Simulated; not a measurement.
# Single-point calculation of Zr12O24F (part 1 of 2)

The run: single-point calculation of Zr12O24F (defect cell, 37 atoms in the cell). Method and program: DFT PBE, scalar-relativistic, plane waves, PAW, spin-polarised.

The structure derives from an entry of the Crystallography Open Database. Figures and captions count atoms from 1; the log counts them from 0 in places.

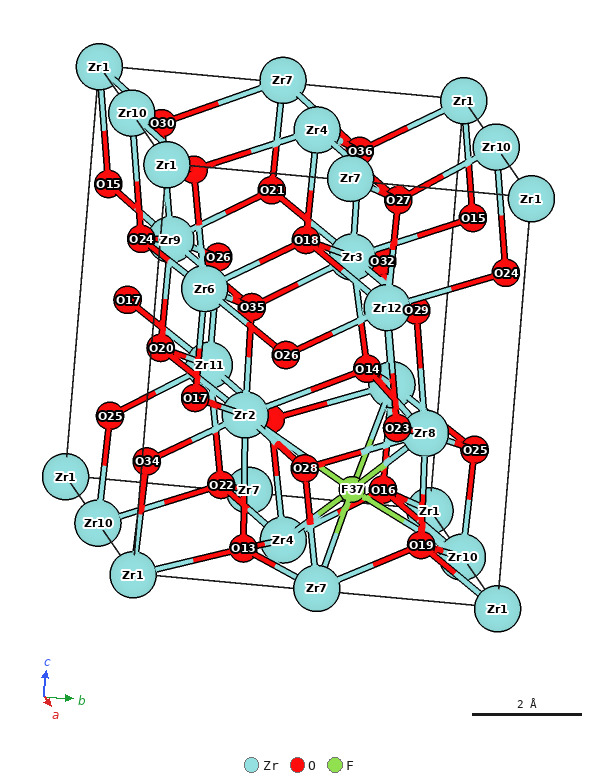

**Figure 1.** The structure (ball-and-stick view of the cell of the calculation, seen slightly off an axis; atoms are numbered from 1 in the order of the input). An atom can appear more than once, as a periodic image.

**The input**
```yaml
crystal:
  lattice:
    - [-5.07, 5.07, 0.0]
    - [0.0, 5.07, 5.07]
    - [2.535, 7.605, -5.07]
  atoms:
    - { symbol: Zr, position: [0.0037845785, 0.0003860457, -0.002407527] }
    - { symbol: Zr, position: [0.6656133494, 0.3393562239, 0.3347001906] }
    - { symbol: Zr, position: [0.336631145, 0.6639048699, 0.6681641225] }
    - { symbol: Zr, position: [0.5007043586, 0.5052289455, 0.0040227844] }
    - { symbol: Zr, position: [0.1725009788, 0.8337231865, 0.3314548114] }
    - { symbol: Zr, position: [0.8352907059, 0.1657575939, 0.6691576196] }
    - { symbol: Zr, position: [-0.0048663606, 0.5053189582, 0.0040647819], spin: 0.2 }
    - { symbol: Zr, position: [0.667524473, 0.8335968815, 0.3313810344], spin: 0.2 }
    - { symbol: Zr, position: [0.3351895698, 0.1657683535, 0.6691378927] }
    - { symbol: Zr, position: [0.5028934938, -0.003814291, 0.0034395137] }
    - { symbol: Zr, position: [0.1680962454, 0.3328720507, 0.3364222795] }
    - { symbol: Zr, position: [0.8371551952, 0.6664753259, 0.6645465375] }
    - { symbol: O, position: [0.8137529788, 0.3337487467, 0.0440809935] }
    - { symbol: O, position: [0.4368594922, 0.7084349629, 0.4231153367], spin: -0.06 }
    - { symbol: O, position: [0.1182780894, 0.0275730761, 0.7411772238] }
    - { symbol: O, position: [0.2654063871, 0.8133957192, 0.0961938168] }
    - { symbol: O, position: [0.9737867912, 0.135617505, 0.4329822569] }
    - { symbol: O, position: [0.6373649214, 0.4710639633, 0.7656821837] }
    - { symbol: O, position: [0.8307483838, 0.8133687806, 0.0961918736], spin: 0.2 }
    - { symbol: O, position: [0.4631931704, 0.1355681484, 0.432882335] }
    - { symbol: O, position: [0.131277857, 0.4711144357, 0.7657882623] }
    - { symbol: O, position: [0.2810432998, 0.3686745957, 0.0744814198] }
    - { symbol: O, position: [0.9538377147, 0.6963315202, 0.4012690056] }
    - { symbol: O, position: [0.6259767113, 0.0249107032, 0.728566791], spin: -0.05 }
    - { symbol: O, position: [0.3684748174, 0.0325944181, 0.2359874397] }
    - { symbol: O, position: [0.037139932, 0.3599273, 0.5714011535] }
    - { symbol: O, position: [0.7037157329, 0.7000641786, 0.897950603] }
    - { symbol: O, position: [0.8862015372, 0.4679055054, 0.2676475215], spin: 0.2 }
    - { symbol: O, position: [0.5507424103, 0.8054096619, 0.6006026198] }
    - { symbol: O, position: [0.2346692232, 0.1350715052, 0.9263083194] }
    - { symbol: O, position: [0.3836388784, 0.4680950562, 0.2675009364] }
    - { symbol: O, position: [0.0486140019, 0.8053475257, 0.6005915538] }
    - { symbol: O, position: [0.7092985213, 0.1351211698, 0.926381105] }
    - { symbol: O, position: [0.8604781961, 0.0415007185, 0.2432599293] }
    - { symbol: O, position: [0.5386865307, 0.3588622506, 0.5690128596] }
    - { symbol: O, position: [0.2108656599, 0.6852158084, 0.8988096982], spin: -0.06 }
    - { symbol: F, position: [0.590891296, 0.6623773844, 0.1618852304], spin: 0.2 }
magnetization:
  spin_polarized: true
basis:
  ecutwfc: 420
  fft_grid_basis: typed
kpoints:
  mp_grid: { grid: [2, 2, 2] }
hamiltonian:
  xc: pbe
  pseudopotentials: { kind: paw }
scf:
  occupations: { method: gaussian, width: 0.05 }
output:
  forces: true
  stress: false
  eigenvalues: true
  bader: true
  write_density: true
  volumetric_format: npy
  populations: true
```

Command:
```bash
dft run input.yaml --threads 4 --pin off --max-ram 10240MiB --backend cpu --events-out ev --progress --plain --runs-dir out
```

**What the program printed**
```
Engine: dft, aarch64-unknown-linux-gnu
Pseudopotentials: kind: paw
Pseudopotential: Zr, paw, valence charge 12, recommended cutoff 420 eV (normal), Zr.paw
Pseudopotential: O, paw, valence charge 6, recommended cutoff 420 eV (normal), O.paw
Pseudopotential: F, paw, valence charge 7, recommended cutoff 420 eV (normal), F.paw
Functional definition: PBE
  parameter kappa = 0.804
  parameter beta = 0.06672455060314922
  exchange = pbe_x(kappa = kappa, mu = beta*pi^2/3)
  correlation = pbe_c(beta = beta)
Crystal: 37 atoms, lattice volume = 390.972 Å³
Basis set: ecut = 420 eV, 7567 PW (Γ), exchange–correlation on 96×96×128 points (8 copies of the dense FFT grid, shifted against one another)
Bands: 186, of which v1, the nominal top of the filled ones, is band 148 counted from 1 (147 counted from 0)
Symmetry: 1 space group operations
Space group: P1 (ITA 1), of the structure as read, at distance tolerance 7.3e-5 Å
Magnetic group: BNS 1.1 (UNI 1), of the structure as read, at distance tolerance 7.3e-5 Å
k-points: 8
Non-local potential: Zr, projectors of the file, l = 0: 3, l = 1: 2, l = 2: 2, l = 3: 2
Non-local potential: O, projectors of the file, l = 0: 2, l = 1: 2, l = 2: 1
Non-local potential: F, projectors of the file, l = 0: 2, l = 1: 2, l = 2: 1
PAW form: soft (Blöchl's): semilocal exchange-correlation on the pseudo side does not see the compensation charge
PAW one-centre angular grid: Zr, 590 points (default); XC on 64 Gauss nodes
PAW one-centre angular grid: O, 110 points (default); XC on 64 Gauss nodes
PAW one-centre angular grid: F, 110 points (default); XC on 64 Gauss nodes
Initial density: superposition of atomic densities (chi_scale 0.1, normalization cell, long waves kept (reshape's long-wave potential 0.35 eV rms))
Starting moments: Σ|m| = 1.17 μB on 8 of 37 sites
Initial wavefunctions: pseudopotential atomic-orbital guess
Functional: x = pbe(κ = 0.804, μ = 0.2195149727645171), c = pbe(β = 0.06672455060314922)
SCF iter   1: F=—  HF=-64687.248794 eV  |F-HF|=—  |Δ(HF+E_count)|=         —  Δρ=5.87e-2 (↑5.22e-2 ↓5.87e-2)  dr2=6.28e1  dr2_m=2.16e-1  M=1.000 μB ∫|m|=1.066 μB  β_m=0.30  ethr=3.10e-3  ⟨swp⟩=5.9  Hψ=10810  notcnv=0  defer=142
Mixer restart at iter 1: flushing history
preconditioner: auto → Kerker (q_TF=auto, 2.603 Å⁻¹)  [metal: Δε(μ)=0.029 eV  Ē_g=16.873 eV  σ=0.050 eV  W_gap=0.30  n_scr=108 (ndim 8)  ℏωp=30.9 eV  f_vac=0.000  D(μ)=8.39/eV (n_scr^D=44)]
spin=Collinear: Kerker preconditioning applied to the charge; magnetization (m = ρ↑ − ρ↓) channel mixes plain (no charge-response kernel on spin).
SCF iter   2: F=—  HF=-64685.241528 eV  |F-HF|=—  |Δ(HF+E_count)|=    2.01e0  Δρ=3.24e-2 (↑2.64e-2 ↓3.24e-2)  dr2=2.48e1  dr2_m=1.85e-1  M=1.000 μB ∫|m|=1.062 μB  β_m=0.46  ethr=3.10e-3  ⟨swp⟩=3.1  Hψ=5203  notcnv=0  defer=478
SCF iter   3: F=—  HF=-64688.713025 eV  |F-HF|=—  |Δ(HF+E_count)|=    3.47e0  Δρ=1.48e-2 (↑1.48e-2 ↓1.45e-2)  dr2=6.15e0  dr2_m=1.87e-2  M=1.000 μB ∫|m|=1.059 μB  β_m=0.73  ethr=3.10e-3  ⟨swp⟩=2.0  Hψ=5154  notcnv=0  defer=478
SCF iter   4: F=—  HF=-64690.234028 eV  |F-HF|=—  |Δ(HF+E_count)|=    1.52e0  Δρ=1.09e-2 (↑4.72e-3 ↓1.09e-2)  dr2=7.26e-1  dr2_m=1.26e-1  M=0.695 μB ∫|m|=0.819 μB  β_m=0.86  ethr=2.08e-3  ⟨swp⟩=2.6  Hψ=5171  notcnv=0  defer=490
SCF iter   5: F=—  HF=-64690.572484 eV  |F-HF|=—  |Δ(HF+E_count)|=   3.38e-1  Δρ=3.62e-3 (↑3.11e-3 ↓3.62e-3)  dr2=2.21e-1  dr2_m=4.12e-3  M=0.703 μB ∫|m|=0.784 μB  β_m=0.87  ethr=2.46e-4  ⟨swp⟩=3.1  Hψ=4940  notcnv=0  defer=488
SCF iter   6: F=—  HF=-64690.579284 eV  |F-HF|=—  |Δ(HF+E_count)|=   6.80e-3  Δρ=3.64e-3 (↑2.42e-3 ↓3.64e-3)  dr2=1.59e-1  dr2_m=2.76e-3  M=0.687 μB ∫|m|=0.770 μB  β_m=0.73  ethr=7.51e-5  ⟨swp⟩=2.8  Hψ=4887  notcnv=0  defer=475
SCF iter   7: F=—  HF=-64690.561677 eV  |F-HF|=—  |Δ(HF+E_count)|=   1.76e-2  Δρ=1.27e-3 (↑8.33e-4 ↓1.27e-3)  dr2=2.70e-2  dr2_m=1.08e-3  M=0.732 μB ∫|m|=0.813 μB  β_m=0.82  ethr=5.38e-5  ⟨swp⟩=2.0  Hψ=4278  notcnv=0  defer=475
SCF iter   8: F=—  HF=-64690.564386 eV  |F-HF|=—  |Δ(HF+E_count)|=   2.71e-3  Δρ=7.16e-4 (↑5.03e-4 ↓7.16e-4)  dr2=9.90e-3  dr2_m=1.62e-4  M=0.750 μB ∫|m|=0.836 μB  β_m=0.78  ethr=9.14e-6  ⟨swp⟩=2.0  Hψ=4232  notcnv=0  defer=475
SCF iter   9: F=—  HF=-64690.564162 eV  |F-HF|=—  |Δ(HF+E_count)|=   2.24e-4  Δρ=3.36e-4 (↑2.94e-4 ↓3.36e-4)  dr2=2.62e-3  dr2_m=2.87e-5  M=0.772 μB ∫|m|=0.862 μB  β_m=0.75  ethr=3.36e-6  ⟨swp⟩=2.0  Hψ=4599  notcnv=0  defer=475
SCF iter  10: F=—  HF=-64690.563844 eV  |F-HF|=—  |Δ(HF+E_count)|=   3.18e-4  Δρ=1.75e-4 (↑1.50e-4 ↓1.75e-4)  dr2=6.34e-4  dr2_m=9.52e-6  M=0.780 μB ∫|m|=0.872 μB  β_m=0.80  ethr=8.88e-7  ⟨swp⟩=2.1  Hψ=4141  notcnv=0  defer=475
SCF iter  11: F=—  HF=-64690.563889 eV  |F-HF|=—  |Δ(HF+E_count)|=   4.55e-5  Δρ=1.29e-4 (↑9.14e-5 ↓1.29e-4)  dr2=2.47e-4  dr2_m=3.92e-6  M=0.784 μB ∫|m|=0.878 μB  β_m=0.74  ethr=2.15e-7  ⟨swp⟩=2.0  Hψ=4573  notcnv=0  defer=475
SCF iter  12: F=—  HF=-64690.563884 eV  |F-HF|=—  |Δ(HF+E_count)|=   5.08e-6  Δρ=6.74e-5 (↑5.03e-5 ↓6.74e-5)  dr2=6.38e-5  dr2_m=2.47e-6  M=0.786 μB ∫|m|=0.881 μB  β_m=0.80  ethr=8.37e-8  ⟨swp⟩=2.0  Hψ=4571  notcnv=0  defer=475
SCF iter  13: F=—  HF=-64690.563940 eV  |F-HF|=—  |Δ(HF+E_count)|=   5.58e-5  Δρ=4.39e-5 (↑3.37e-5 ↓4.39e-5)  dr2=2.73e-5  dr2_m=4.22e-7  M=0.787 μB ∫|m|=0.882 μB  β_m=0.79  ethr=2.16e-8  ⟨swp⟩=2.0  Hψ=4885  notcnv=0  defer=475
SCF iter  14: F=—  HF=-64690.563944 eV  |F-HF|=—  |Δ(HF+E_count)|=   4.29e-6  Δρ=2.78e-5 (↑1.91e-5 ↓2.78e-5)  dr2=8.26e-6  dr2_m=2.06e-7  M=0.788 μB ∫|m|=0.883 μB  β_m=0.72  ethr=9.26e-9  ⟨swp⟩=2.0  Hψ=4572  notcnv=0  defer=475
SCF iter  15: F=—  HF=-64690.563945 eV  |F-HF|=—  |Δ(HF+E_count)|=   1.12e-6  Δρ=1.06e-5 (↑6.74e-6 ↓1.06e-5)  dr2=9.71e-7  dr2_m=9.58e-8  M=0.789 μB ∫|m|=0.884 μB  β_m=0.86  ethr=2.80e-9  ⟨swp⟩=2.0  Hψ=4571  notcnv=0  defer=475
SCF iter  16: F=—  HF=-64690.563946 eV  |F-HF|=—  |Δ(HF+E_count)|=   4.09e-7  Δρ=6.72e-6 (↑5.20e-6 ↓6.72e-6)  dr2=5.60e-7  dr2_m=2.12e-8  M=0.789 μB ∫|m|=0.884 μB  β_m=0.83  ethr=3.29e-10  ⟨swp⟩=2.0  Hψ=4573  notcnv=0  defer=475
SCF iter  17: F=—  HF=-64690.563946 eV  |F-HF|=—  |Δ(HF+E_count)|=   9.76e-9  Δρ=3.01e-6 (↑2.11e-6 ↓3.01e-6)  dr2=1.17e-7  dr2_m=2.30e-9  M=0.789 μB ∫|m|=0.884 μB  β_m=0.85  ethr=1.90e-10  ⟨swp⟩=2.0  Hψ=4572  notcnv=0  defer=475
SCF iter  18: F=—  HF=-64690.563946 eV  |F-HF|=—  |Δ(HF+E_count)|=   2.61e-8  Δρ=2.30e-6 (↑1.29e-6 ↓2.30e-6)  dr2=4.43e-8  dr2_m=2.63e-9  M=0.789 μB ∫|m|=0.884 μB  β_m=0.87  ethr=3.39e-11  ⟨swp⟩=10.8  Hψ=12427  notcnv=0
SCF iter  19: F=-64690.563946 eV  HF=-64690.563946 eV  |F-HF|=1.21e-8  |Δ(HF+E_count)|=  3.64e-10  Δρ=1.12e-6 (↑9.22e-7 ↓1.12e-6)  dr2=1.94e-8  dr2_m=1.62e-10  M=0.789 μB ∫|m|=0.884 μB  ethr=1.50e-11  ⟨swp⟩=3.0  Hψ=6470  notcnv=0
SCF 1 converged in 19 iterations: F = -64690.563946 eV  dr2 = 1.94e-8
  greatest PAW one-centre occupation: 0.995 electrons in one spin orbital (limit 2), on the Zr atom at site 9 (counted from 0), in its partial waves of l = 0
```

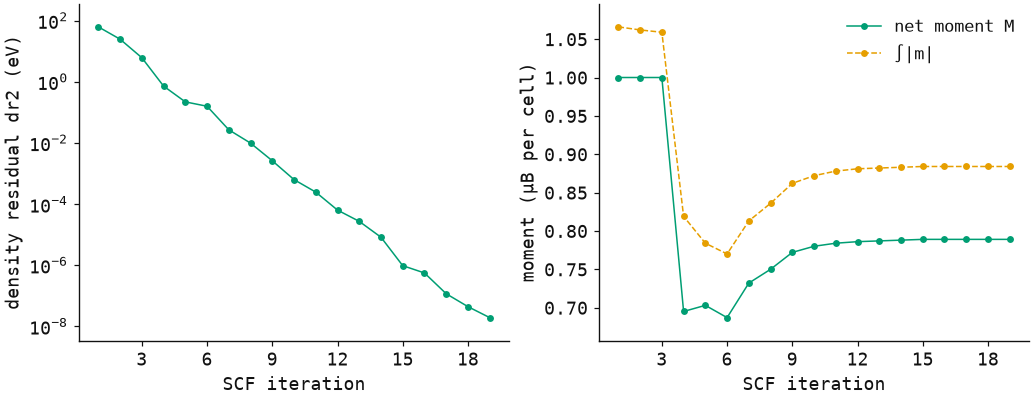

**Figure 2.** Convergence of the self-consistent field: density residual dr2 and magnetic moment against the SCF iteration. The residual falls at every step. The net moment goes from 1.0 to 0.8 μB per cell.

```
SCF converged after 19 iterations
Magnetization: 0.7890 μB (147.8945 up, 147.1055 down)
Absolute magnetization: 0.8850 μB (∫|ρ↑−ρ↓|, with the PAW one-centre terms)
Spin contamination: 0.0017 ħ² per cell (⟨S²⟩ above its minimum at these occupations)
Per-site moments (μB) at R_I (Å): [(-0.0010611263980847049, 0.8703226487342225), (-0.0009812468112795146, 0.8317283247392407), (-0.0010371689794897844, 0.8372646037818426), (-0.0015681290563055266, 0.86332188277833), (-0.0015105009733101889, 0.8563196070550433), (-0.001356658919929445, 0.850493007844281), (-0.0015683012217330655, 0.8631925271634224), (-0.0015109907580244017, 0.8564454602640306), (-0.0013570082334496195, 0.8506254204338991), (-0.0013003784941573952, 0.83506514778904), (-0.0008878295165596297, 0.850316558399011), (-0.0008307725367718785, 0.8498260826327496), (0.04158382832143112, 0.8651627241138926), (0.06165762671728641, 0.8651731378729727), (0.017807371644625557, 0.8600304032986121), (0.02433803483321357, 0.8600040059620333), (0.026508688837925017, 0.8563196070550433), (0.030096889302294032, 0.8566646244257178), (0.02432866833643649, 0.8599551368746735), (0.0262277752456261, 0.8564454602640306), (0.03045492047145448, 0.8569412661236705), (0.036724751434688375, 0.8637846790918591), (0.016571289661217205, 0.8633118861150195), (0.050852615124073464, 0.850493007844281), (0.015353891916209637, 0.847520556961587), (0.02461622826640738, 0.8539962806408347), (0.03049347268078986, 0.849303428686653), (0.02091841322646756, 0.8485304640629853), (0.039944490665367614, 0.84988219866134), (0.03566996107793086, 0.8351076108718316), (0.02071026296855224, 0.8485297160795238), (0.04023417347550335, 0.8498260826327496), (0.03541828201158353, 0.83506514778904), (0.03287093847586053, 0.8317283247392407), (0.01679673420425826, 0.850235919038797), (0.055230138227139354, 0.8372646037818426), (0.022394516782749126, 0.9437384750662124)]
Free energy (F): -64690.563946 eV
Harris-Foulkes:  -64690.563946 eV  (|F-HF|=1.21e-8)
Internal energy: -64690.539721 eV  (E = F + TS)
E sigma→0 (E₀):  -64690.551833 eV
Entropy (-TS):   -0.024224 eV (-0.655 meV/atom)
Fermi energy:    12.002196 eV
--- Per-component energies (eV) ---
  E_band       = -617.351769
  E_kinetic    = 8501.034814
  E_local      = -13965.751949  (includes V_loc(G=0)·N_el)
  E_nonlocal   = 2133.842176
  E_hartree    = 4647.032696
  E_xc         = -3833.184935
  E_vxc        = -4709.834773  (∫ρ·V_xc dr)
  E_paw        = -39431.318751  (= ΣΔE_a)
  E_vpaw       = -1870.770222  (= ΣTr[D̂ρ^β])
  E_aug_tail   = 0.061946  (compensation charges beyond the density's cutoff)
  E_ewald      = -22742.255718
  E_smearing   = -0.024224  (= −TS)
  E_closure    = -0.000000  (closes the sum)
  Σ components = -64690.563946   (vs F -64690.563946, Δ=0.00e0)
--- Forces (eV/Å), atoms counted from 1 ---
  atom   1  Zr     0.02087462     0.01987056    -0.03220158
  atom   2  Zr    -0.01790370    -0.01728968    -0.00827245
  atom   3  Zr    -0.01576291    -0.01331900     0.01059978
  atom   4  Zr     0.00032021     0.02811059     0.00346432
  atom   5  Zr    -0.00034654    -0.01133738     0.02099043
  atom   6  Zr     0.00690903    -0.02586925    -0.00021017
  atom   7  Zr     0.02766214     0.00447061    -0.00191577
  atom   8  Zr    -0.01180868     0.00282032     0.01851282
  atom   9  Zr    -0.02802516     0.00407382     0.00013160
  atom  10  Zr    -0.03583654    -0.04025905    -0.01378872
  atom  11  Zr     0.00928395     0.00962112    -0.02787501
  atom  12  Zr     0.01605188     0.01219182     0.01555406
  atom  13  O     -0.00739205    -0.00843528    -0.00381094
  atom  14  O     -0.00564296    -0.00692036    -0.00051806
  atom  15  O      0.00836342     0.01150279    -0.02099146
  atom  16  O     -0.00593951    -0.01819940     0.01848851
  atom  17  O      0.00396215     0.00442338    -0.01304727
  atom  18  O      0.00845729     0.00807559    -0.00211264
  atom  19  O     -0.01806441    -0.00665397     0.01927568
  atom  20  O      0.00595949     0.00609351    -0.01057839
  atom  21  O      0.00611698     0.00686678    -0.00114589
  atom  22  O      0.00445355     0.00619198     0.02236246
  atom  23  O     -0.00035805     0.00072175    -0.01703185
  atom  24  O     -0.00269466    -0.00400241     0.01745219
  atom  25  O      0.00971163     0.00797025    -0.00704731
  atom  26  O     -0.00040782     0.00133641     0.01163974
  atom  27  O     -0.00598099    -0.00680225     0.00928113
  atom  28  O      0.00065194    -0.00293220     0.01996914
  atom  29  O      0.00906602    -0.01705654    -0.01143355
  atom  30  O      0.01221346     0.01044847     0.00175890
  atom  31  O     -0.00309257     0.00079175     0.01592059
  atom  32  O     -0.01798310     0.00871051    -0.01158720
  atom  33  O      0.00967566     0.01231002     0.00025698
  atom  34  O     -0.00160680    -0.00209801    -0.00008322
  atom  35  O      0.00534520     0.00655931    -0.00190117
  atom  36  O      0.00914181     0.00608220     0.00277386
  atom  37  F      0.00463367     0.00194737    -0.02292576
  max |Σ_I F_I| component: 4.62e-5 eV/Å
--- Band table (eV; the first three rows and the last of 16) ---
```

The run behind this (37 atoms in its input) took 1.9 min of wall time on 4 threads of Arm Neoverse V2, with a peak memory of 2.2 GiB. The host was shared, so the time is rough. The program was a development build.
